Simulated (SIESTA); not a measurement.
# Re: 7 runs along one coordinate

System: Re (2 atoms in the cell).
Method: Kohn-Sham DFT of a periodic cell, PBE, PseudoDojo 0.4 standard, converted to PSML, no spin polarisation (SIESTA 5.4.2).

The 7 runs differ only in the geometry, by an even scaling of the cell at fixed fractional positions. The structure derives from an entry of the Crystallography Open Database.

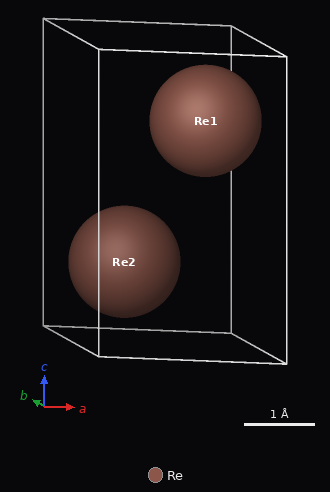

Figure 1. The structure of run 4 (spheres-only view of the cell of the calculation, seen slightly off an axis; atoms are numbered from 1 in the order of the input). An atom can appear more than once, as a periodic image.

### Input of run 4
```
SystemName                      Rhenium
SystemLabel                     Re
NumberOfSpecies                 1
NumberOfAtoms                   2
%block ChemicalSpeciesLabel
  1  75 Re
%endblock ChemicalSpeciesLabel

LatticeConstant                 1.0 Ang
%block LatticeVectors
     2.7608000000     0.0000000000     0.0000000000
    -1.3804000000     2.3909229348     0.0000000000
     0.0000000000     0.0000000000     4.4582000000
%endblock LatticeVectors
AtomicCoordinatesFormat         Fractional
%block AtomicCoordinatesAndAtomicSpecies
     0.6666666667     0.3333333333     0.7500000000  1  Re
     0.3333333333     0.6666666667     0.2500000000  1  Re
%endblock AtomicCoordinatesAndAtomicSpecies

%block kgrid.MonkhorstPack
   11   0   0  0.0
    0  11   0  0.0
    0   0   6  0.0
%endblock kgrid.MonkhorstPack
XC.Functional                   GGA
XC.Authors                      PBE
PAO.BasisSize                   DZP
PAO.EnergyShift                 0.003 Ry
Mesh.Cutoff                     800 Ry
OccupationFunction              FD
ElectronicTemperature           0.05 eV
MaxSCFIterations                120
SCF.MustConverge                false
SCF.Mixer.Method                Pulay
SCF.Mixer.Weight                0.25
SCF.Mixer.History               8
SCF.DM.Tolerance                5.0e-05
SCF.H.Tolerance                 1.0e-03 eV
WriteForces                     true
Charge.Mulliken                 end
Charge.Hirshfeld                end
Charge.Voronoi                  end
SaveRho                         true
SaveElectrostaticPotential      true
%block PAO.Basis
  Re 5
  n=5 0 2
    2.955 0.000
  n=6 0 2
    7.297 0.000
  n=5 1 2
    3.532 0.000
  n=6 1 1
    7.297
  n=5 2 2
    6.242 0.000
%endblock PAO.Basis
```

Command:
```bash
siesta < Re.fdf > Re.out 2>&1
```

Run 5 has the same physical settings and fractional positions; its lattice vectors (Å) are:
```
   2.779084    0.000000    0.000000
  -1.389542    2.406757    0.000000
   0.000000    0.000000    4.487725
```

### Results, with one run withheld

```tsv
run	volume per atom (Å³)	free energy per atom, from the lowest run given (meV)	pressure (GPa)
1	13.831	133.98	38.49
2	14.125	73.40	27.81
3	14.420	31.19	18.23
4	14.714	6.06	9.33
5	15.008	?	?
6	15.303	0.00	−5.42
7	15.597	15.93	−11.83
```

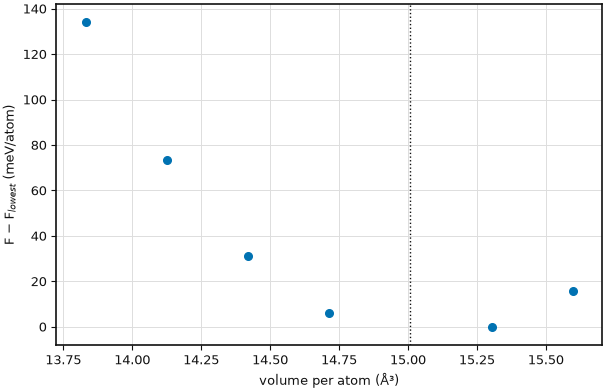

Figure 2. Free energy per atom of the runs given; the dotted line marks run 5.

What should run 5 give?

A cubic polynomial in V^(−2/3) (the Birch–Murnaghan form), fitted to the 6 runs given, misses them by at most 0.08 meV per atom. With x = V^(−2/3) − 0.16707 Å⁻², it reads F = 10.683 + 9353.6 x + 1.482e+06 x² + 1.5278e+06 x³ (meV per atom). At run 5 it gives −3.82 meV per atom, and the run itself gives −3.67. The slope of the fit gives a pressure −dF/dV of 1.57 GPa there, and the run prints 1.55 GPa. The fit has its minimum at 15.071 Å³ per atom, where V d²F/dV² gives 373 GPa. Cell shape and fractional positions are held, so this is the stiffness under even scaling; the relaxed bulk modulus wasn't computed.

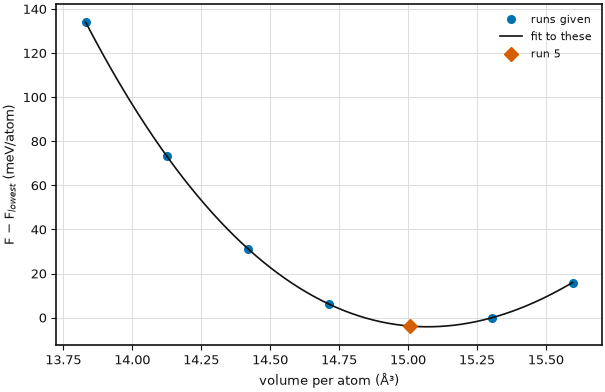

Figure 3. The fit and the withheld run.

### Some lines of the output (run 5)
```
[...]
outcell: Cell volume (Ang**3)        :     30.0165
stepf: Fermi-Dirac step function
siesta: Etot    =     -4721.521603
siesta: FreeEng =     -4721.534797
        iscf     Eharris(eV)        E_KS(eV)     FreeEng(eV)     dDmax    Ef(eV) dHmax(eV)
siesta: E_KS(eV) =            -4722.6975
siesta: E_KS - E_eggbox =     -4722.6975
siesta: Etot    =     -4722.697527
siesta: FreeEng =     -4722.712494
siesta:         Fermi =      -4.239462
siesta: Cell volume =         30.016513 Ang**3
    Orbital volume contribution        =           2.003137 eV
```

Notes: Points of doubt noted for this run: mulliken charges of long orbitals. Spin–orbit coupling is left out, which matters for Re. With a small basis of atomic orbitals these values can differ much from converged plane-wave results.

Timing: 7 timed runs behind this (PBE single point; inputs of 2 atoms) took 39 to 49 s of wall time each (median 41 s), on one thread of Intel Xeon 6975P-C (Granite Rapids). The hosts were shared, so the times are rough.
